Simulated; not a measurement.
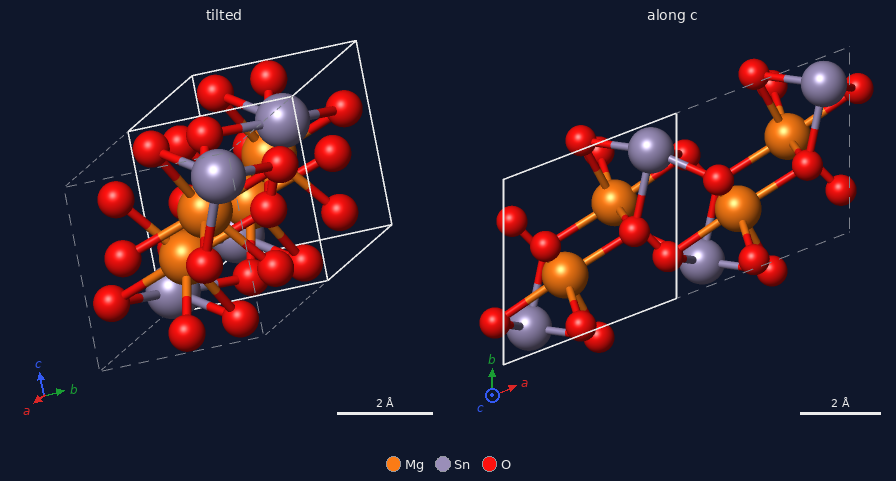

A ball-and-stick rendering, viewed slightly off an axis and along the c axis. One simulation cell is drawn solid; the view covers 2×1×1 cells.

The calculation's input:
```yaml
crystal:
  lattice:
    - [2.6322852061, 1.5197505724, 4.7016160648]
    - [-2.6322852061, 1.5197505724, 4.7016160648]
    - [0.0, -3.0395011447, 4.7016160649]
  atoms:
    - { symbol: Mg, position: [0.6434983199, 0.6434983199, 0.6434983199] }
    - { symbol: Mg, position: [0.3565016801, 0.3565016801, 0.3565016801] }
    - { symbol: Sn, position: [0.8523402126, 0.8523402126, 0.8523402126] }
    - { symbol: Sn, position: [0.1476597874, 0.1476597874, 0.1476597874] }
    - { symbol: O, position: [0.2433002948, 0.551783562, 0.9510254737] }
    - { symbol: O, position: [0.9510254737, 0.2433002948, 0.551783562] }
    - { symbol: O, position: [0.448216438, 0.0489745263, 0.7566997052] }
    - { symbol: O, position: [0.551783562, 0.9510254737, 0.2433002948] }
    - { symbol: O, position: [0.0489745263, 0.7566997052, 0.448216438] }
    - { symbol: O, position: [0.7566997052, 0.448216438, 0.0489745263] }
kpoints:
  mp_grid: { grid: [4, 4, 4] }
  band_path:
    path:
      - [0.0, 0.0, 0.0]
      - [-0.5, -0.5, -0.5]
      - [-0.5, -0.2363227497, -0.7636772503]
      - [-0.2363227497, 0.2363227497, -0.5]
      - [0.0, 0.0, -0.5]
      - [0.0, 0.3681613748, -0.3681613748]
      - [-0.3681613748, 0.0, -0.6318386252]
      - [-0.5, 0.0, -0.5]
      - [-0.036458, 0.135417, -0.21875]
    npoints: 1
hamiltonian:
  xc: pbe0
scf:
  occupations: { method: fixed }
  n_extra_bands: 6
output:
  forces: true
  stress: true
  eigenvalues: true
```
Run as:
```sh
dft run input.yaml --threads 4 --pin off --max-ram 6451MiB --backend cpu --events-out ev --progress --plain --runs-dir out
```

Method used: DFT, PBE0, plane waves, PAW. It ran with a cutoff energy of 420 eV, a 4×4×4 mesh of k-points, no spin polarisation.

What is the electronic character?

An insulator at this level, with a gap of 5.23 eV, indirect; the smallest direct gap is 5.45 eV.

Which way would the volume go on relaxing?

The computed pressure is -1.2 GPa (stretched: it would shrink).

Origin of the cell: a structure listed in the Materials Project. Earlier steps of the study may have refined or changed the cell and positions. It went into a calculation with the program.

Cost: the PBE0 single point behind this (10 atoms in its input) needed 4.7 min of wall time on 4 threads of Intel Xeon at 2.5 GHz (Skylake/Cascade Lake), with a peak memory of 2.2 GiB. The host was shared with other jobs. The program was a development build.
